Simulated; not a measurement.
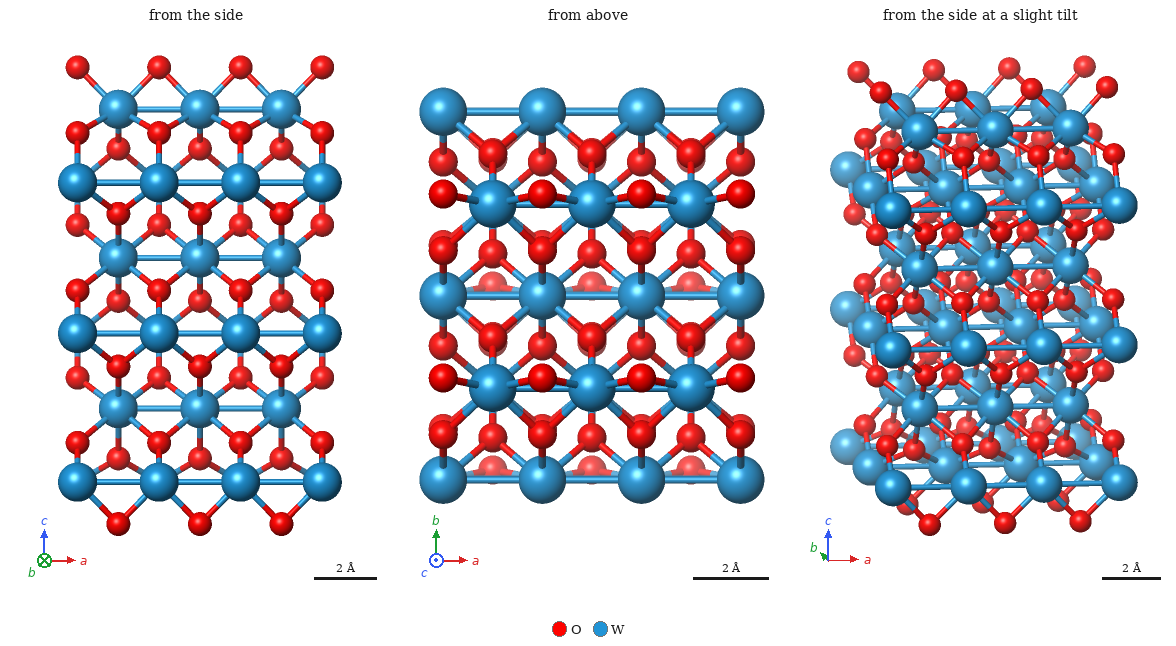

A ball-and-stick picture of a periodic slab, seen from the side, from above and from the side at a slight tilt. The surface normal points up in side views; the vacuum is left out. 3×2 cells are drawn in the plane, with atoms at the edges repeated.

The cell holds 6 W, 12 O. The slab was cut from bulk WO2 (P4_2/mnm).

Question: What is exposed at the top and at the bottom?

Answer: The top face ends in O, the bottom face in O. The two faces are alike.

Question: Read the thickness off the scale bar.

Answer: About 15 Å from the lowest to the highest atom.

Question: What facet is shown?

Answer: (1 0 0).

Setup: DFT PBEsol, scalar-relativistic, plane waves, PAW; an energy cutoff of 420 eV, k-point mesh 13×7×1, Gaussian smearing of 0.1 eV, no spin polarisation.

Question: Work functions?

Answer: 5.89 eV on both faces.

The model was built from a structure based on an entry of the Crystallography Open Database, from which, or from its relaxed cell, a slab was cut. The atoms were relaxed in a fixed cell with DFT PBEsol, scalar-relativistic, plane waves, PAW.

Cost: the PBEsol relaxation behind this (18 atoms in its input) took 11 min (wall time) on 2 threads of Arm Neoverse V2, with a peak memory of 1.1 GiB. Launch command: `dft run input.yaml --threads 2 --pin off --max-ram 5120MiB --backend cpu --events-out ev --progress --plain --runs-dir out`. The host was shared, so the time is rough. The program was a development build.
